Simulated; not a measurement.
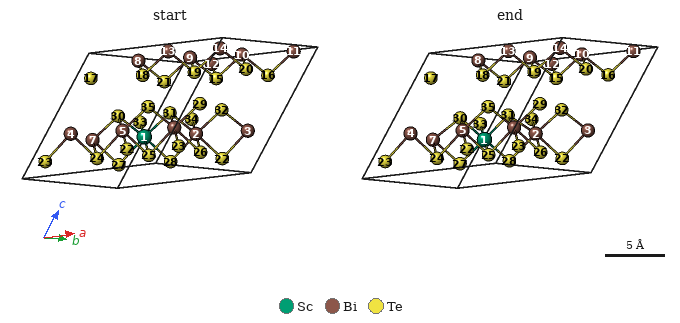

The structure of a defect cell of composition ScBi$_{13}$Te$_{21}$ before (left) and after (right) a relaxation, at one scale.

A ball-and-stick model of the cell of the calculation (origin shifted), seen from a free direction.

Case: Sc on a Bi site (c), charge +0, atoms relaxed at the host's cell.

Method: DFT PBE, scalar-relativistic, plane waves, PAW. Settings: plane-wave cutoff 420 eV; k-point mesh 2 × 2 × 2; occupations gaussian; smearing width 0.01 eV; no spin polarisation; atoms relaxed in a fixed cell; force threshold 0.025 eV/Å; at most 45 steps.

> Summarise the run.

The largest moves, 0.25 Å, are those of Te atoms. By element the largest moves are Te 0.25 Å, Sc 0.23 Å, Bi 0.04 Å. The cell doesn't change. Some distances before and after: Sc–Te 3.288 → 3.011 Å, Bi–Te 3.288 → 3.418 Å, Sc–Te 3.090 → 2.969 Å, Bi–Te 3.090 → 3.054 Å. Bond angles that change, for instance: Te–Bi–Te 91.3° → 84.8°, Te–Bi–Te 92.0° → 97.1°, Te–Bi–Te 85.1° → 80.3°. The energy falls by 0.452 eV per cell of the calculation in 5 accepted moves (6 points after the start). Largest force component: 0.52 eV/Å at the start, 0.0038 eV/Å at the end. The line search rejected the trial step at point 4 of the run, counted from 0. Cost: 2.5 min on 4 threads of Intel(R) Xeon(R) 6975P-C (Granite Rapids), with other jobs on the host, peak memory 6.8 GiB.
